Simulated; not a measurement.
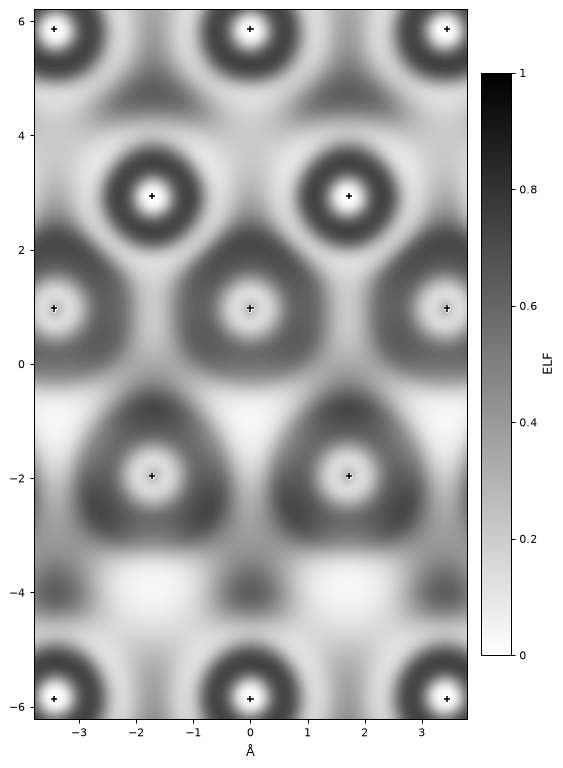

The ELF on a plane through atoms (crosses mark nuclei in the plane).

These are results of an electronic-structure code, Kohn-Sham DFT of a periodic cell, B3LYP, built-in PAW, not measurements.

Candidates:
A. LaSb, a = 6.65 Å, b = 6.65 Å, c = 6.65 Å, α = 90.00°, β = 90.00°, γ = 90.00°. Space group Fm-3m.
B. TaAs, a = 3.44 Å, b = 3.44 Å, c = 11.74 Å, α = 90.00°, β = 90.00°, γ = 90.00°. Space group I4₁md; a structure from a database of computed crystals, not necessarily the ambient phase; computed pressure about 5 GPa in this cell.

> Which candidate gave the map?

Candidate B: TaAs on the (010) plane of the conventional cell, which holds Ta and As. Ta–As (2.61 Å): the ELF is about 0.40 at the midpoint.

Of two timed runs behind this (inputs of 2 to 4 atoms), the shorter took 46 s of wall time and the longer 11 min, on 2 threads of AMD EPYC 9R14 (Zen 4) or AMD EPYC 9R45 (Zen 5). The hosts were shared, and the program was a development build.
